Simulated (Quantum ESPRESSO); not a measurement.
# ZrTiN2 (P4/mmm) in Quantum ESPRESSO: single point with PBE

Aim: the single point of ZrTiN2 with PBE.

Everything below comes from runs of Quantum ESPRESSO 7.5. Logs are shortened: lines on timing, memory, paths and dates and some standing lists are left out, and cuts for length are marked.

## 1. The crystal as given

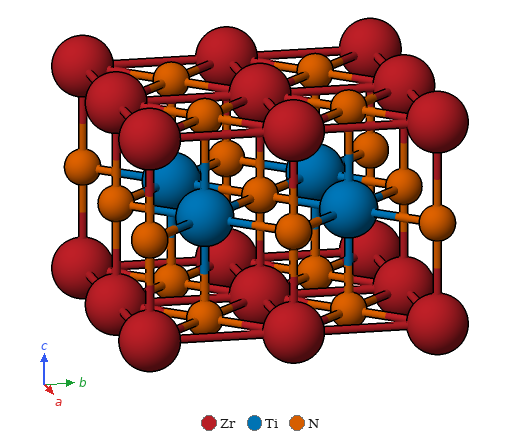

The structure, seen slightly off an axis (zirconium red, titanium blue, nitrogen orange).

The cell comes from a database or a generator and needn't be the stable form of this composition.

## 2. Single point, PBE

run.py reads:

```python
import numpy as np
from ase.calculators.espresso import Espresso, EspressoProfile
from ase import Atoms

atoms = Atoms(['Zr', 'Ti', 'N', 'N'],
              cell=[[3.158743, 0.0, 0.0], [0.0, 3.158743, 0.0], [0.0, 0.0, 4.459663]],
              scaled_positions=[[0.0, 0.0, 0.0], [0.5, 0.5, 0.5], [0.5, 0.5, 0.0], [0.0, 0.0, 0.5]],
              pbc=True)

input_data = {
    'control': {'calculation': 'scf', 'prefix': 'pwscf', 'outdir': './tmp', 'tprnfor': True, 'tstress': True, 'disk_io': 'nowf'},
    'system': {'ecutwfc': 60.0, 'ecutrho': 480.0, 'nbnd': 25, 'occupations': 'smearing', 'smearing': 'fd', 'degauss': 0.00367493},
    'electrons': {'conv_thr': 8e-10, 'electron_maxstep': 120, 'mixing_beta': 0.5},
}
pseudopotentials = {'Zr': 'Zr_pbe_v1.uspp.F.UPF', 'Ti': 'ti_pbe_v1.4.uspp.F.UPF', 'N': 'N.pbe-n-radius_5.UPF'}
profile = EspressoProfile(command='pw.x', pseudo_dir='pseudo')
dft = Espresso(profile=profile, input_data=input_data, pseudopotentials=pseudopotentials, kpts=(8, 8, 6), koffset=(0, 0, 0))
atoms.calc = dft

print(f'energy {atoms.get_potential_energy():.8f} eV')
print('forces (eV/A)')
print(np.round(atoms.get_forces(), 6))
print('stress (eV/A^3, Voigt)')
print(np.round(atoms.get_stress(), 8))
print(f'Fermi level {dft.get_fermi_level():.4f} eV')
```

Potentials or basis: SSSP 1.3 efficiency PBE.

Command:

```
$ OMP_NUM_THREADS=1 python run.py
```

Output:

```text
energy -3527.63435349 eV
forces (eV/A)
[[0. 0. 0.]
 [0. 0. 0.]
 [0. 0. 0.]
 [0. 0. 0.]]
stress (eV/A^3, Voigt)
[ 0.02037943  0.02037943  0.01679769 -0.         -0.         -0.        ]
Fermi level 16.8730 eV
```

espresso.pwi:

```text
&CONTROL
   calculation      = 'scf'
   tstress          = .true.
   tprnfor          = .true.
   outdir           = './tmp'
   prefix           = 'pwscf'
   disk_io          = 'nowf'
   pseudo_dir       = 'pseudo'
/
&SYSTEM
   nbnd             = 25
   ecutwfc          = 60.0
   ecutrho          = 480.0
   occupations      = 'smearing'
   degauss          = 0.00367493
   smearing         = 'fd'
   ntyp             = 3
   nat              = 4
   ibrav            = 0
/
&ELECTRONS
   electron_maxstep = 120
   conv_thr         = 8e-10
   mixing_beta      = 0.5
/
&IONS
/
&CELL
/
&FCP
/
&RISM
/
ATOMIC_SPECIES
Zr 91.224 Zr_pbe_v1.uspp.F.UPF
Ti 47.867 ti_pbe_v1.4.uspp.F.UPF
N 14.007 N.pbe-n-radius_5.UPF

K_POINTS automatic
8 8 6  0 0 0

CELL_PARAMETERS angstrom
3.15874300000000 0.00000000000000 0.00000000000000
0.00000000000000 3.15874300000000 0.00000000000000
0.00000000000000 0.00000000000000 4.45966300000000

ATOMIC_POSITIONS angstrom
Zr 0.0000000000 0.0000000000 0.0000000000  
Ti 1.5793715000 1.5793715000 2.2298315000  
N 1.5793715000 1.5793715000 0.0000000000  
N 0.0000000000 0.0000000000 2.2298315000
```

espresso.pwo:

```text
This program is part of the open-source Quantum ESPRESSO suite
     for quantum simulation of materials; please cite
         "P. Giannozzi et al., J. Phys.:Condens. Matter 21 395502 (2009);
         "P. Giannozzi et al., J. Phys.:Condens. Matter 29 465901 (2017);
         "P. Giannozzi et al., J. Chem. Phys. 152 154105 (2020);
     in publications or presentations arising from this work. More details at

Warning: card &CELL ignored
Warning: card &FCP ignored
Warning: card &RISM ignored

     Message from routine setup:
     using ibrav=0 with symmetry is DISCOURAGED, use correct ibrav instead

     G-vector sticks info
     --------------------
     sticks:   dense  smooth     PW     G-vecs:    dense   smooth      PW
     Sum        1361     673    213                53211    18801    3227

     Using Slab Decomposition

     bravais-lattice index     =            0
     lattice parameter (alat)  =       5.9692  a.u.
     unit-cell volume          =     300.2806 (a.u.)^3
     number of atoms/cell      =            4
     number of atomic types    =            3
     number of electrons       =        34.00
     number of Kohn-Sham states=           25
     kinetic-energy cutoff     =      60.0000  Ry
     charge density cutoff     =     480.0000  Ry
     scf convergence threshold =      8.0E-10
     mixing beta               =       0.5000
     number of iterations used =            8  plain     mixing
     Exchange-correlation= PBE
                           (   1   4   3   4   0   0   0)

     celldm(1)=   5.969159  celldm(2)=   0.000000  celldm(3)=   0.000000
     celldm(4)=   0.000000  celldm(5)=   0.000000  celldm(6)=   0.000000

     crystal axes: (cart. coord. in units of alat)
               a(1) = (   1.000000   0.000000   0.000000 )
               a(2) = (   0.000000   1.000000   0.000000 )
               a(3) = (   0.000000   0.000000   1.411847 )

     reciprocal axes: (cart. coord. in units 2 pi/alat)
               b(1) = (  1.000000  0.000000  0.000000 )
               b(2) = (  0.000000  1.000000  0.000000 )
               b(3) = (  0.000000  0.000000  0.708292 )

     PseudoPot. # 1 for Zr read from file:
     Zr_pbe_v1.uspp.F.UPF
     Pseudo is Ultrasoft + core correction, Zval = 12.0
     Generated by new atomic code, or converted to UPF format
     Using radial grid of  887 points,  6 beta functions with:
                l(1) =   0
                l(2) =   0
                l(3) =   1
                l(4) =   1
                l(5) =   2
                l(6) =   2
     Q(r) pseudized with  6 coefficients,  rinner =    1.200   1.200   1.200
                                                       1.200   1.200

     PseudoPot. # 2 for Ti read from file:
     ti_pbe_v1.4.uspp.F.UPF
     Pseudo is Ultrasoft + core correction, Zval = 12.0
     Generated by new atomic code, or converted to UPF format
     Using radial grid of  851 points,  6 beta functions with:
                l(1) =   0
                l(2) =   0
                l(3) =   1
                l(4) =   1
                l(5) =   2
                l(6) =   2
     Q(r) pseudized with  6 coefficients,  rinner =    1.000   1.000   1.000
                                                       1.000   1.000

     PseudoPot. # 3 for N  read from file:
     N.pbe-n-radius_5.UPF
     Pseudo is Ultrasoft + core correction, Zval =  5.0
     Generated using "atomic" code by A. Dal Corso  v.5.1
     Using radial grid of 1085 points,  4 beta functions with:
                l(1) =   0
                l(2) =   0
                l(3) =   1
                l(4) =   1
     Q(r) pseudized with 0 coefficients

     atomic species   valence    mass     pseudopotential
     Zr               12.00    91.22400     Zr( 1.00)
     Ti               12.00    47.86700     Ti( 1.00)
     N                 5.00    14.00700     N ( 1.00)

     16 Sym. Ops., with inversion, found

   Cartesian axes

     site n.     atom                  positions (alat units)
         1        Zr     tau(   1) = (   0.0000000   0.0000000   0.0000000  )
         2        Ti     tau(   2) = (   0.5000000   0.5000000   0.7059237  )
         3        N      tau(   3) = (   0.5000000   0.5000000   0.0000000  )
         4        N      tau(   4) = (   0.0000000   0.0000000   0.7059237  )

     number of k points=    60  Fermi-Dirac smearing, width (Ry)=  0.0037
                       cart. coord. in units 2pi/alat
        k(    1) = (   0.0000000   0.0000000   0.0000000), wk =   0.0052083
        k(    2) = (   0.0000000   0.0000000   0.1180486), wk =   0.0104167
        k(    3) = (   0.0000000   0.0000000   0.2360973), wk =   0.0104167
        k(    4) = (   0.0000000   0.0000000  -0.3541459), wk =   0.0052083
        k(    5) = (   0.0000000   0.1250000   0.0000000), wk =   0.0208333
        k(    6) = (   0.0000000   0.1250000   0.1180486), wk =   0.0416667
[... 52 lines left out ...]
        k(   59) = (  -0.5000000  -0.5000000   0.2360973), wk =   0.0104167
        k(   60) = (  -0.5000000  -0.5000000  -0.3541459), wk =   0.0052083

     Dense  grid:    53211 G-vectors     FFT dimensions: (  45,  45,  60)

     Smooth grid:    18801 G-vectors     FFT dimensions: (  30,  30,  45)

     Check: negative core charge=   -0.000005

     Initial potential from superposition of free atoms

     starting charge      32.9978, renormalised to      34.0000

     negative rho (up, down):  6.309E-02 0.000E+00
     Starting wfcs are   31 randomized atomic wfcs

     Self-consistent Calculation

     iteration #  1     ecut=    60.00 Ry     beta= 0.50
     Davidson diagonalization with overlap
     ethr =  1.00E-02,  avg # of iterations =  2.4

     negative rho (up, down):  6.274E-02 0.000E+00

     total energy              =    -258.86693556 Ry
     estimated scf accuracy    <       1.05722959 Ry

     iteration #  2     ecut=    60.00 Ry     beta= 0.50
     Davidson diagonalization with overlap
     ethr =  3.11E-03,  avg # of iterations =  3.6
[... 87 lines left out ...]
     iteration # 12     ecut=    60.00 Ry     beta= 0.50
     Davidson diagonalization with overlap
     ethr =  3.94E-12,  avg # of iterations =  4.2

     negative rho (up, down):  6.381E-02 0.000E+00

     End of self-consistent calculation

          k = 0.0000 0.0000 0.0000 (  2397 PWs)   bands (ev):

   -41.0420 -32.4071 -17.3227 -17.2252 -17.2252 -10.6092 -10.2695 -10.2695
     0.4838   1.3602  11.8674  13.7777  13.7945  13.7945  14.5771  14.5771
    14.6347  16.4069  16.4069  16.4440  17.5616  17.7132  19.9314  20.3260
    20.3260

          k = 0.0000 0.0000 0.1180 (  2393 PWs)   bands (ev):

   -41.0419 -32.4072 -17.3225 -17.2248 -17.2248 -10.6380 -10.2699 -10.2699
     0.6461   1.4470  11.5542  13.5131  13.7423  13.7423  13.9097  14.2805
    14.2805  16.2077  16.9007  16.9007  17.5980  18.4390  19.8739  20.3645
    20.3645
[... 113 lines left out ...]
          k = 0.0000-0.5000 0.2361 (  2358 PWs)   bands (ev):

   -41.0252 -32.3407 -17.4298 -17.3100 -17.1983 -11.0879 -10.5894 -10.1578
     2.4637   2.7179   9.3068   9.6935  11.2061  11.5578  11.8721  11.9348
    18.0199  18.2165  18.2965  19.6312  20.0259  20.4083  21.0600  21.5912
    22.3530

          k = 0.0000-0.5000-0.3541 (  2340 PWs)   bands (ev):

   -41.0251 -32.3404 -17.4321 -17.3149 -17.1982 -11.0794 -10.6024 -10.1570
     2.6865   2.8037   9.0180   9.4975  11.1567  11.2070  11.8429  11.8558
    18.2059  18.3276  18.5063  20.2737  20.4505  20.4719  21.5376  21.6970
    21.8007

          k = 0.1250 0.1250 0.0000 (  2371 PWs)   bands (ev):

   -41.0371 -32.3881 -17.3149 -17.2524 -17.2485 -10.5916 -10.4082 -10.3589
     0.8529   1.6109  11.8019  12.4392  12.5550  12.8371  14.0641  14.1553
    15.6995  15.9309  17.3239  17.4697  17.8106  18.7420  19.9629  20.2048
    20.8177
[... 92 lines left out ...]
          k = 0.1250-0.5000 0.2361 (  2356 PWs)   bands (ev):

   -41.0228 -32.3315 -17.4228 -17.3064 -17.2255 -11.0561 -10.5816 -10.2664
     2.4227   2.4850   9.5182  10.0499  11.4499  11.6504  11.9240  11.9909
    17.5954  17.8061  18.3829  19.6362  19.7529  20.5748  20.8321  21.1929
    23.4252

          k = 0.1250-0.5000-0.3541 (  2368 PWs)   bands (ev):

   -41.0228 -32.3312 -17.4246 -17.3110 -17.2252 -11.0490 -10.5956 -10.2661
     2.5685   2.6427   9.2369   9.8394  11.3459  11.4076  11.7911  11.9227
    17.9714  18.3313  18.3892  19.3678  20.1412  20.6134  21.3064  21.3279
    22.7265

          k = 0.2500 0.2500 0.0000 (  2360 PWs)   bands (ev):

   -41.0255 -32.3424 -17.3124 -17.3047 -17.2976 -10.6619 -10.5697 -10.5461
     1.4318   1.8925  10.9622  11.7529  11.8400  11.9832  13.6925  13.8188
    14.9497  17.6286  17.6969  18.1224  19.3041  19.5115  19.5215  20.0553
    21.3647
[... 64 lines left out ...]
          k = 0.2500-0.5000 0.2361 (  2352 PWs)   bands (ev):

   -41.0172 -32.3091 -17.4058 -17.2978 -17.2905 -10.9774 -10.5628 -10.5202
     1.9660   2.3237  10.1031  10.9152  11.6845  11.9219  12.1344  12.3056
    16.9217  17.0489  18.5481  19.1948  19.6361  20.3527  20.4461  21.0715
    23.2613

          k = 0.2500-0.5000-0.3541 (  2352 PWs)   bands (ev):

   -41.0172 -32.3089 -17.4066 -17.3014 -17.2901 -10.9738 -10.5791 -10.5209
     2.0459   2.5379   9.8400  10.6472  11.6245  11.7552  11.9546  12.0702
    17.5980  17.9099  18.5341  18.5942  19.3808  20.5217  20.7905  21.0819
    23.1630

          k = 0.3750 0.3750 0.0000 (  2362 PWs)   bands (ev):

   -41.0140 -32.2968 -17.3647 -17.3609 -17.2825 -10.8181 -10.7740 -10.4964
     1.4026   1.6927  11.2751  11.8254  12.3781  12.6431  13.7730  13.8626
    14.1384  15.7255  18.3949  18.6277  19.4334  19.9257  19.9806  21.2363
    21.5803
[... 36 lines left out ...]
          k = 0.3750-0.5000 0.2361 (  2354 PWs)   bands (ev):

   -41.0115 -32.2867 -17.3887 -17.3551 -17.2888 -10.8961 -10.7637 -10.5435
     1.4933   2.2249  10.9001  11.5142  11.8488  12.1576  12.5522  12.6040
    16.5027  16.5433  18.7060  19.0031  19.3380  19.7051  19.8604  21.7055
    22.7067

          k = 0.3750-0.5000-0.3541 (  2360 PWs)   bands (ev):

   -41.0115 -32.2864 -17.3884 -17.3544 -17.2919 -10.8962 -10.7650 -10.5625
     1.5714   2.4340  10.6712  11.3832  11.4448  12.0192  12.3206  12.4246
    17.4210  17.5265  18.4056  18.6037  18.8356  19.6524  20.2078  21.7112
    22.6859

          k =-0.5000-0.5000 0.0000 (  2324 PWs)   bands (ev):

   -41.0093 -32.2780 -17.3842 -17.3842 -17.2769 -10.8567 -10.8567 -10.4746
     1.0882   1.6321  11.8144  11.8144  13.3186  13.8385  13.8385  13.9006
    13.9006  14.2644  18.3780  18.7639  18.9194  19.9584  19.9584  21.5742
    22.4258

          k =-0.5000-0.5000 0.1180 (  2340 PWs)   bands (ev):

   -41.0093 -32.2778 -17.3833 -17.3833 -17.2796 -10.8584 -10.8584 -10.4951
     1.1594   1.8063  11.7038  11.7038  12.8192  13.0802  13.0802  13.4969
    15.0448  15.0448  18.7648  18.8603  19.0267  19.7944  19.7944  22.0469
    22.2474

          k =-0.5000-0.5000 0.2361 (  2364 PWs)   bands (ev):

   -41.0092 -32.2773 -17.3817 -17.3817 -17.2852 -10.8617 -10.8617 -10.5356
     1.3080   2.1840  11.4773  11.4773  12.0016  12.2313  12.7006  12.7006
    16.4208  16.4208  18.7664  19.1254  19.2231  19.2231  19.6112  22.0523
    22.4295

          k =-0.5000-0.5000-0.3541 (  2352 PWs)   bands (ev):

   -41.0092 -32.2771 -17.3808 -17.3808 -17.2880 -10.8633 -10.8633 -10.5556
     1.3857   2.3912  11.3674  11.3674  11.6463  11.6658  12.5964  12.5964
    17.4022  17.4022  18.5417  18.5417  18.7673  19.1544  19.9217  22.0550
    22.3874

     the Fermi energy is    16.8730 ev

!    total energy              =    -259.27636543 Ry
     estimated scf accuracy    <          2.8E-10 Ry
     smearing contrib. (-TS)   =      -0.00158537 Ry
     internal energy E=F+TS    =    -259.27478006 Ry

     The total energy is F=E-TS. E is the sum of the following terms:
     one-electron contribution =     -35.18934300 Ry
     hartree contribution      =      37.54448662 Ry
     xc contribution           =     -46.95319180 Ry
     ewald contribution        =    -214.67673188 Ry

     convergence has been achieved in  12 iterations

     negative rho (up, down):  6.381E-02 0.000E+00

     Forces acting on atoms (cartesian axes, Ry/au):

     atom    1 type  1   force =     0.00000000    0.00000000    0.00000000
     atom    2 type  2   force =     0.00000000    0.00000000    0.00000000
     atom    3 type  3   force =     0.00000000    0.00000000    0.00000000
     atom    4 type  3   force =     0.00000000    0.00000000    0.00000000

     Total force =     0.000000     Total SCF correction =     0.000000

     Computing stress (Cartesian axis) and pressure

     negative rho (up, down):  6.381E-02 0.000E+00
          total   stress  (Ry/bohr**3)                   (kbar)     P=      -30.74
  -0.00022196   0.00000000   0.00000000          -32.65        0.00        0.00
   0.00000000  -0.00022196   0.00000000            0.00      -32.65        0.00
   0.00000000   0.00000000  -0.00018295            0.00        0.00      -26.91

=------------------------------------------------------------------------------=
   JOB DONE.
=------------------------------------------------------------------------------=
```

It took 62 s on 1 thread of Arm Neoverse V2, shared host; peak memory 0.28 GiB.

What came out:

| Quantity | Value |
| --- | --- |
| Free energy | -3527.6347 eV |
| Pressure | -3.1 GPa |
| Band gap on the k mesh | none (metal or under the smearing width) |

Levels at points of the mesh, in eV from the Fermi level:
```csv
k point,band 13,band 14,band 15,band 16,band 17,band 18,band 19,band 20,band 21,band 22
"(0.00, 0.00, 0.00)",-3.08,-3.08,-2.30,-2.30,-2.24,-0.47,-0.47,-0.43,0.69,0.84
"(0.00, 0.00, -0.50)",-3.28,-3.28,-3.13,-3.13,-2.18,-1.74,0.85,1.33,1.33,2.44
"(0.00, -0.50, 0.00)",-5.51,-5.29,-4.68,-4.04,0.62,1.11,1.34,2.16,2.36,2.38
"(0.00, -0.50, -0.50)",-5.72,-5.67,-5.03,-5.02,1.33,1.45,1.63,3.40,3.58,3.60
"(-0.50, -0.50, 0.00)",-3.55,-3.03,-3.03,-2.97,-2.97,-2.61,1.51,1.89,2.05,3.09
"(-0.50, -0.50, -0.50)",-5.23,-5.21,-4.28,-4.28,0.53,0.53,1.67,1.67,1.89,2.28
```

## 3. For comparison

An earlier run on the cell as given: functional PBE; potentials or basis SSSP 1.3 efficiency PBE; cutoff 816 eV; density cutoff 6531 eV; k mesh 8 × 8 × 6; occupations fermi-dirac, width 0.05 eV; no spin polarisation.

* Pressure: -3.1 GPa
* Band gap on the k mesh: none (metal or under the smearing width)
